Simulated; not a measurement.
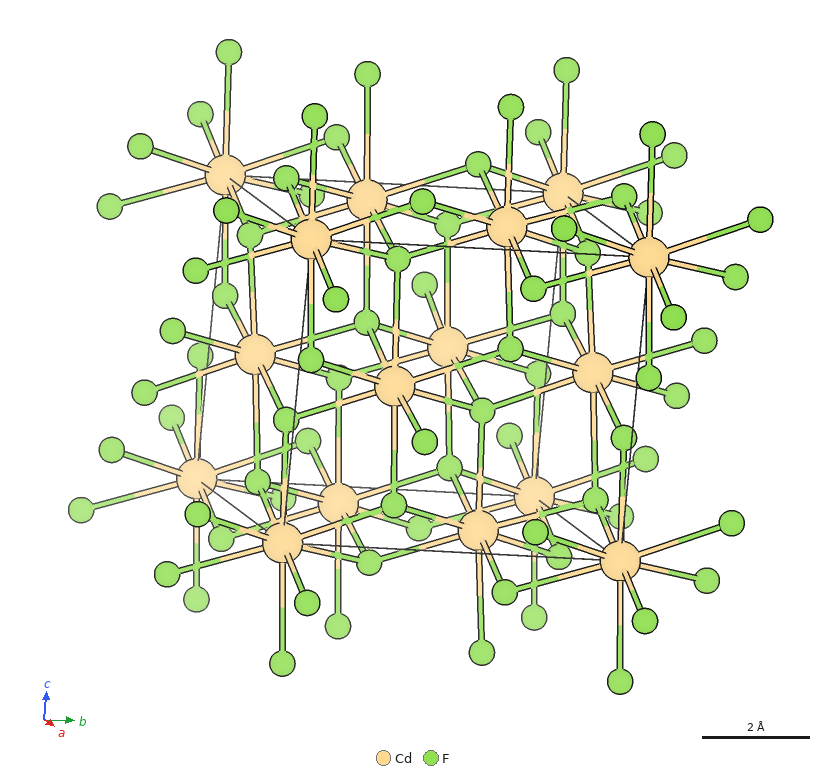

A ball-and-stick rendering, viewed slightly off an axis. Atoms at the boundary of the unit cell (the box) are drawn once for each face, edge or corner they touch. A few atoms beyond the faces are included. Cell: a = 6.599 Å, b = 6.599 Å, c = 6.599 Å, α = 80.41°, β = 70.53°, γ = 60.00°.

In words:

- The solid is CdF2.
- Space group: P1, with no symmetry beyond the lattice.
- It is a distorted form of a face-centred cubic structure, space group Fm-3m (No. 225) within 0.25 Å: fluorite (CaF₂ type).
- One cell contains 6 Cd, 12 F, 18 atoms in all.
- Cd is coordinated by eight F in a distorted cubic arrangement at about 2.2 to 2.4 Å. Each F atom is coordinated by four Cd in a distorted tetrahedral arrangement at about 2.2 to 2.4 Å.
- The bonds build a three-dimensional framework.

The cell started as a structure as deposited in the Crystallography Open Database. The cell is a frame of a molecular-dynamics run on it. It went into a calculation with the program.
